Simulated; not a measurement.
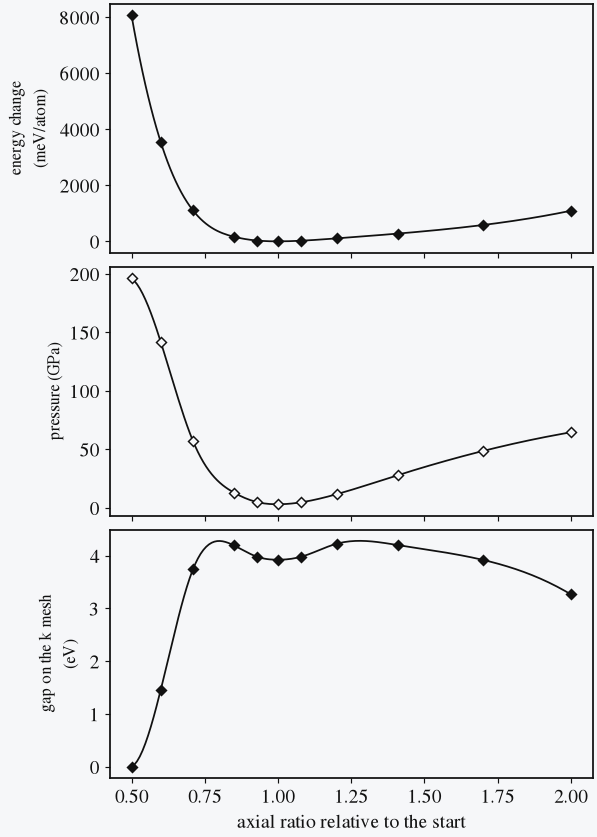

Figure. Energy change, pressure and gap on the k mesh against relative axial ratio for ZrO₂, space group Fm-3m (No. 225).

The energy change is 8065 meV/atom at relative axial ratio 0.50 and 1091 meV/atom at 2.00; the lowest computed point is at relative axial ratio 1.00 (0 meV/atom), and no other minimum shows. The pressure goes from 196 GPa at relative axial ratio 0.50 to 65 GPa at 2.00, not monotonically, with a low of 3 GPa at 1.00. The gap on the k mesh is zero at relative axial ratio 0.50 and open elsewhere, at most 4.224 eV at 1.20.

Method: deformation of a crystal at fixed volume, lengths along the axis scaled against those across it, fractional coordinates fixed, by plane-wave density functional theory with PAW datasets, free energies less that of the undisturbed cell, pressure positive in compression; scalar-relativistic. Level: r2SCAN, no spin polarisation.

wave cutoff 500 eV; k mesh 8×8×8; occupations Gaussian; smearing width 0.05 eV; k shift (0, 0, 0) (mesh steps); start as given; path trigonal; axis direction (0.5774, 0.5774, 0.5774) (Cartesian unit vector).

The given structure:
```
CELL_PARAMETERS angstrom
0.00000 2.53500 2.53500
2.53500 0.00000 2.53500
2.53500 2.53500 0.00000
ATOMIC_POSITIONS crystal
Zr 0.00000 0.00000 0.00000
O 0.25000 0.25000 0.25000
O 0.75000 0.75000 0.75000
```

Keep in mind: atoms far too close at some points of the scan; gap closes along the scan on a mesh chosen for the insulator; reference crystal is not relaxed.

Time and hardware: 11 of the runs behind this (r2SCAN single point; inputs of 3 atoms) took 6.9 to 17 s of wall time each (median 11 s), on one thread of Intel Xeon at 2.5 GHz (Skylake/Cascade Lake). Launch command: `dft run input.yaml --threads 1 --pin off --max-ram 2560MiB --backend cpu --events-out ev --progress --plain --runs-dir out`. The hosts were shared, so the times are rough. The program was a development build.
